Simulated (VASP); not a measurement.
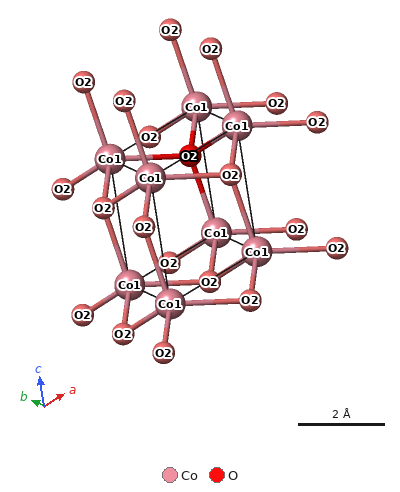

The input geometry (ball-and-stick view of the cell of the calculation, seen slightly off an axis; neighbours outside the cell are drawn fainter; atoms are numbered from 1 in the order of the input). Near neighbours in the crystal (not all of them lie inside the picture): Co has 4 O at 1.91 to 1.96 Å; O has 4 Co at 1.91 to 1.96 Å.

**Run report: CoO, geometry relaxation**

The run: geometry relaxation of CoO (2 atoms in the cell). Method and program: Kohn-Sham DFT of a periodic cell, revPBE with D3, DFT+U, VASP PAW PBE potentials, gw, light (VASP 6.6.1).

The structure derives from a Materials Project entry. The run did not end well.

### INCAR
```
ENCUT = 700.000000
SIGMA = 0.050000
EDIFF = 1.00e-07
ALGO = Normal
GGA = RE
PREC = Accurate
ISIF = 2
ISMEAR = -5
ISPIN = 2
LDAUPRINT = 1
LDAUTYPE = 2
LMAXMIX = 4
LORBIT = 11
NELM = 120
IVDW = 11
LASPH = .TRUE.
LCHARG = .FALSE.
LWAVE = .FALSE.
LREAL = .FALSE.
LDAU = .TRUE.
LDAUL = 2 -1
LDAUU = 6.200 0.000
LDAUJ = 0.000 0.000
MAGMOM = 1*-0.1100 1*0.0000
```

### KPOINTS
```
KPOINTS created by Atomic Simulation Environment
0
Gamma
10 10 10
0 0 0
```

### POSCAR
```
CoO
1.0
    1.6022198417      0.9250420569      2.5664708903
   -1.6022198417      0.9250420569      2.5664708903
    0.0000000000     -1.8500841138      2.5664708903
Co O
1 1
Direct
    0.9989783200      0.9989783200      0.9989783200
    0.7510210300      0.7510210300      0.7510210300
```

Launched with:
```bash
python run.py
```

### OSZICAR
```
N       E                     dE             d eps       ncg     rms          rms(c)
DAV:   1     0.145503916294E+03    0.14550E+03   -0.95758E+03  5136   0.190E+03
DAV:   2     0.753074886037E+01   -0.13797E+03   -0.12664E+03  5396   0.455E+02
DAV:   3    -0.747206454262E+01   -0.15003E+02   -0.14100E+02  6212   0.154E+02
DAV:   4    -0.798691309954E+01   -0.51485E+00   -0.50880E+00  6070   0.341E+01
DAV:   5    -0.800029344052E+01   -0.13380E-01   -0.13376E-01  6237   0.503E+00    0.145E+01
DAV:   6    -0.889050542029E+01   -0.89021E+00   -0.26064E+01  6915   0.113E+02    0.163E+01
DAV:   7    -0.784326376626E+01    0.10472E+01   -0.13704E+01  5387   0.101E+02    0.126E+01
DAV:   8    -0.948354265950E+01   -0.16403E+01   -0.11317E+00  6190   0.159E+01    0.131E+01
DAV:   9    -0.712501100410E+01    0.23585E+01   -0.18671E+00  6672   0.278E+01    0.117E+01
DAV:  10    -0.132318717880E+02   -0.61069E+01   -0.94475E+01  7403   0.104E+02    0.675E+01
DAV:  11    -0.135241774944E+02   -0.29231E+00   -0.37778E+00  5628   0.305E+01    0.386E+01
DAV:  12    -0.130923560905E+02    0.43182E+00   -0.10329E+00  6669   0.136E+01    0.579E+01
DAV:  13    -0.131526589140E+02   -0.60303E-01   -0.64772E-02  5941   0.317E+00    0.547E+01
DAV:  14    -0.131630912658E+02   -0.10432E-01   -0.48451E-02  6477   0.295E+00    0.505E+01
DAV:  15    -0.664773555516E+01    0.65154E+01   -0.32938E+01  6740   0.988E+01    0.119E+01
DAV:  16    -0.745776127670E+01   -0.81003E+00   -0.46307E+01  8268   0.995E+01    0.522E+01
DAV:  17    -0.802314552519E+01   -0.56538E+00   -0.41146E+00  6584   0.231E+01    0.602E+01
DAV:  18    -0.453191573249E+01    0.34912E+01   -0.18594E+00  5668   0.225E+01    0.109E+02
DAV:  19    -0.436526717179E+00    0.40954E+01   -0.41619E+00  6593   0.279E+01    0.243E+02
DAV:  20    -0.441102266093E+01   -0.39745E+01   -0.72832E+00  5848   0.401E+01    0.974E+01
DAV:  21    -0.108104376762E+02   -0.63994E+01   -0.18547E+01  5762   0.793E+01    0.229E+01
DAV:  22    -0.105272177111E+02    0.28322E+00   -0.42114E+00  6616   0.410E+01    0.167E+01
DAV:  23    -0.992878036826E+01    0.59844E+00   -0.41538E-01  7197   0.136E+01    0.202E+01
DAV:  24    -0.110478380416E+02   -0.11191E+01   -0.73096E-01  6692   0.172E+01    0.225E+01
DAV:  25    -0.110571005882E+02   -0.92625E-02   -0.70271E-02  5863   0.372E+00    0.227E+01
DAV:  26    -0.111988309209E+02   -0.14173E+00   -0.10609E-01  6771   0.714E+00    0.248E+01
DAV:  27    -0.111543964021E+02    0.44435E-01   -0.36365E-02  8494   0.424E+00    0.275E+01
DAV:  28    -0.109993959960E+02    0.15500E+00   -0.11242E-01  6869   0.689E+00    0.326E+01
DAV:  29    -0.109706385837E+02    0.28757E-01   -0.17194E-02  7969   0.266E+00    0.347E+01
DAV:  30    -0.110086387519E+02   -0.38000E-01   -0.48002E-03  6920   0.139E+00    0.330E+01
DAV:  31    -0.110294485917E+02   -0.20810E-01   -0.30071E-03  6481   0.108E+00    0.297E+01
DAV:  32    -0.110133448815E+02    0.16104E-01   -0.10888E-02  7563   0.277E+00    0.239E+01
DAV:  33    -0.110254317322E+02   -0.12087E-01   -0.15044E-02  7997   0.285E+00    0.156E+01
DAV:  34    -0.110616152186E+02   -0.36183E-01   -0.12819E-02  7489   0.256E+00    0.950E+00
DAV:  35    -0.111917808467E+02   -0.13017E+00   -0.71056E-02  6385   0.650E+00    0.433E+00
DAV:  36    -0.112360069611E+02   -0.44226E-01   -0.58547E-02  6539   0.520E+00    0.616E+00
DAV:  37    -0.112369429515E+02   -0.93599E-03   -0.93356E-03  6631   0.150E+00    0.788E+00
DAV:  38    -0.112159265770E+02    0.21016E-01   -0.12146E-02  6530   0.257E+00    0.854E+00
DAV:  39    -0.112134861612E+02    0.24404E-02   -0.37015E-03  7769   0.178E+00    0.809E+00
DAV:  40    -0.111988129470E+02    0.14673E-01   -0.75420E-03  7146   0.193E+00    0.713E+00
DAV:  41    -0.111609298335E+02    0.37883E-01   -0.26789E-02  6823   0.348E+00    0.607E+00
DAV:  42    -0.111523498535E+02    0.85800E-02   -0.62047E-03  7265   0.174E+00    0.669E+00
DAV:  43    -0.111417568034E+02    0.10593E-01   -0.21550E-03  6811   0.951E-01    0.727E+00
DAV:  44    -0.111449250924E+02   -0.31683E-02   -0.21712E-04  6345   0.313E-01    0.716E+00
DAV:  45    -0.111449513021E+02   -0.26210E-04   -0.13362E-05  6247   0.583E-02    0.715E+00
DAV:  46    -0.111449330940E+02    0.18208E-04   -0.32186E-07  5339   0.130E-02    0.715E+00
DAV:  47    -0.111452351841E+02   -0.30209E-03   -0.46784E-06  5875   0.419E-02    0.717E+00
DAV:  48    -0.111469705760E+02   -0.17354E-02   -0.73967E-04  5383   0.785E-01    0.755E+00
DAV:  49    -0.111383443115E+02    0.86263E-02   -0.32373E-03  5710   0.136E+00    0.836E+00
DAV:  50    -0.111281055851E+02    0.10239E-01   -0.77126E-03  5792   0.198E+00    0.912E+00
DAV:  51    -0.111276618819E+02    0.44370E-03   -0.36928E-03  6885   0.987E-01    0.905E+00
DAV:  52    -0.111154156723E+02    0.12246E-01   -0.16503E-03  7013   0.921E-01    0.867E+00
DAV:  53    -0.111037675745E+02    0.11648E-01   -0.27848E-03  6538   0.128E+00    0.806E+00
DAV:  54    -0.111037892806E+02   -0.21706E-04   -0.26474E-04  6055   0.215E-01    0.804E+00
DAV:  55    -0.110932904907E+02    0.10499E-01   -0.24280E-03  6481   0.138E+00    0.723E+00
DAV:  56    -0.110461389008E+02    0.47152E-01   -0.16126E-02  5347   0.247E+00    0.963E+00
DAV:  57    -0.110514839021E+02   -0.53450E-02   -0.71196E-04  6480   0.514E-01    0.933E+00
DAV:  58    -0.110404857572E+02    0.10998E-01   -0.91169E-04  6513   0.750E-01    0.869E+00
DAV:  59    -0.110419642121E+02   -0.14785E-02   -0.22764E-04  6994   0.291E-01    0.810E+00
DAV:  60    -0.110479659474E+02   -0.60017E-02   -0.19323E-04  5411   0.309E-01    0.765E+00
DAV:  61    -0.109951664099E+02    0.52800E-01   -0.81772E-02  6171   0.852E+00    0.386E+00
DAV:  62    -0.110251452912E+02   -0.29979E-01   -0.89923E-03  5472   0.206E+00    0.388E+00
DAV:  63    -0.110339184536E+02   -0.87732E-02   -0.11962E-03  6984   0.566E-01    0.389E+00
DAV:  64    -0.110511644664E+02   -0.17246E-01   -0.13544E-03  6943   0.793E-01    0.387E+00
```

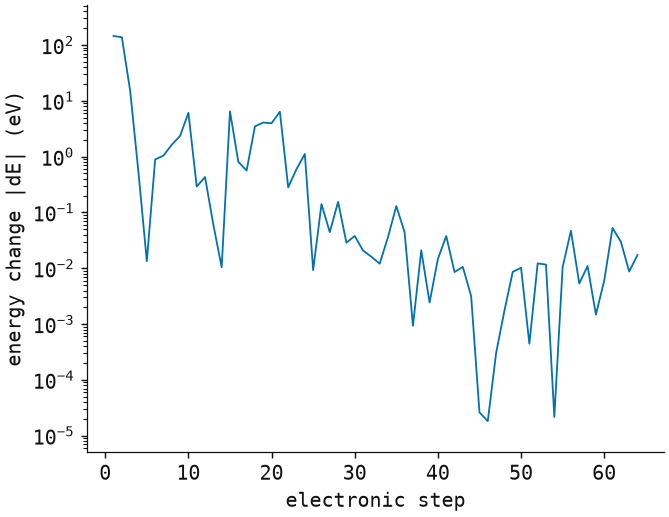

Convergence of the self-consistent field: energy change |dE| against the electronic step. It takes 64 electronic steps. The density is held fixed in the first few steps, and dE rises again when its update begins.

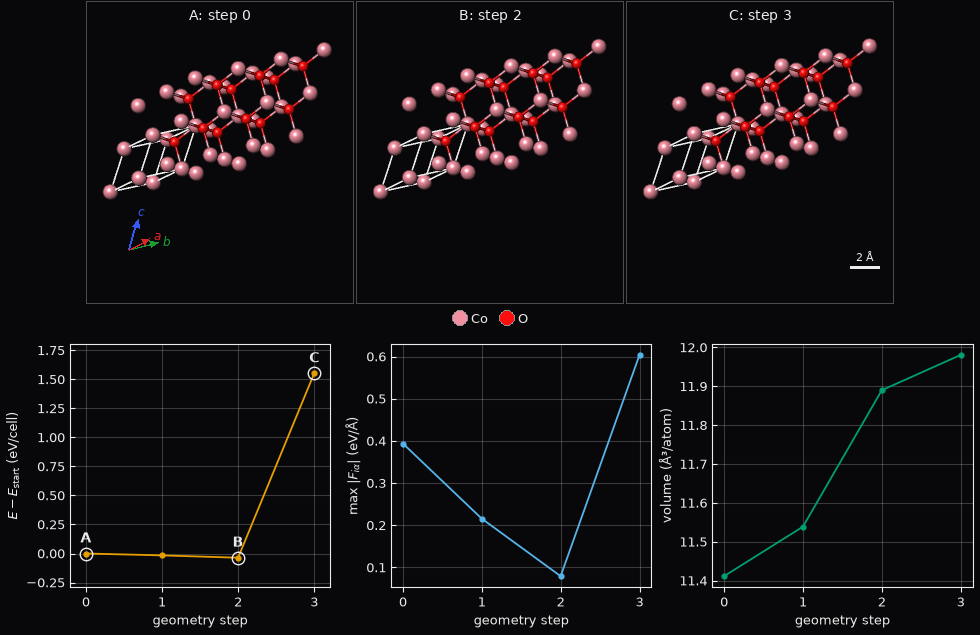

Frames of the relaxation (ball-and-stick view of the cell of the calculation, repeated 2 × 3 × 2, seen at an oblique angle) above the curves, on which the letters mark them (steps are counted from 0).

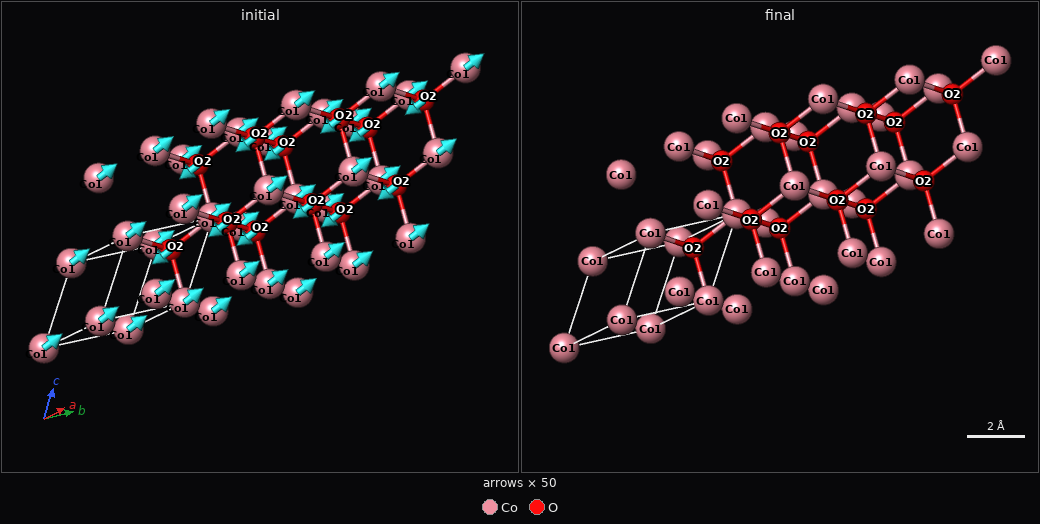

Before (left) and after (right) the relaxation, at one scale (ball-and-stick view of the cell of the calculation, repeated 2 × 3 × 2, seen at an oblique angle). The teal arrows give the displacements (without the part carried along by the change of the cell), magnified 50 times. The run was cut off at its time limit before the relaxation converged, so the last structure is only a point on the way. After 3 geometry steps the energy has risen by 1.552 eV per cell of the calculation. Largest force component: 0.39 eV/Å at the start, 0.6 eV/Å at the end. The largest moves relative to the cell, 0.018 Å, are those of Co1 and O2. Largest moves by element: Co 0.018 Å, O 0.018 Å. The volume changes by +5.0 %, with a = b = c 3.164 → 3.229 Å (+2.1 %), α 60.9° → 60.3°, β 60.9° → 60.3°, γ 60.9° → 60.3°. Among the contacts that change: Co1–O2 1.909 → 1.992 Å. The space group stays R3m (No. 160). (Atoms are counted from 1 in the order of the input.)

### Trajectory as extended XYZ (Å, eV, eV/Å), 4 frames, from step=0 to step=3
```
2
Lattice="1.6022 0.9250 2.5665 -1.6022 0.9250 2.5665 0.0000 -1.8501 2.5665" Properties=species:S:1:pos:R:3:forces:R:3 step=0 energy=-11.78982
Co    0.0000    0.0000    7.6915    0.0000   0.0000   0.3938
O     0.0000    0.0000    5.7824    0.0000   0.0000  -0.3938
2
Lattice="1.6063 0.9274 2.5820 -1.6063 0.9274 2.5820 0.0000 -1.8548 2.5820" Properties=species:S:1:pos:R:3:forces:R:3 step=1 energy=-11.80601
Co    0.0000    0.0000    7.7436    0.0000   0.0000   0.2157
O     0.0000    0.0000    5.8117    0.0000   0.0000  -0.2157
2
Lattice="1.6182 0.9343 2.6215 -1.6182 0.9343 2.6215 0.0000 -1.8685 2.6215" Properties=species:S:1:pos:R:3:forces:R:3 step=2 energy=-11.82618
Co    0.0000    0.0000    7.8735    0.0000   0.0000  -0.0795
O     0.0000    0.0000    5.8895    0.0000   0.0000   0.0795
2
Lattice="1.6216 0.9362 2.6305 -1.6216 0.9362 2.6305 0.0000 -1.8724 2.6305" Properties=species:S:1:pos:R:3:forces:R:3 step=3 energy=-10.23828
Co    0.0000    0.0000    7.9011    0.0000   0.0000   0.6038
O     0.0000    0.0000    5.9093    0.0000   0.0000  -0.6038
```

### Outcome

| quantity | value |
| --- | --- |
| outcome | stopped at the time limit |
| space group (tolerance 0.01 Å) | R3m (160) |
| final volume | 23.96 Å³ |
| final cell | a = 3.229 Å, b = 3.229 Å, c = 3.229 Å, α = 60.29°, β = 60.29°, γ = 60.29° |
| hardware | 1 thread of AMD EPYC (Zen 5), 450 GiB of memory available, shared host |
| wall time | 25 min |

Settings noted for this run: ENCUT set to 700. The run was cut off by its time limit, so the output is incomplete. Further notes kept with the run: LBFGS:    3 18:02:47      -10.238283        2.919535.
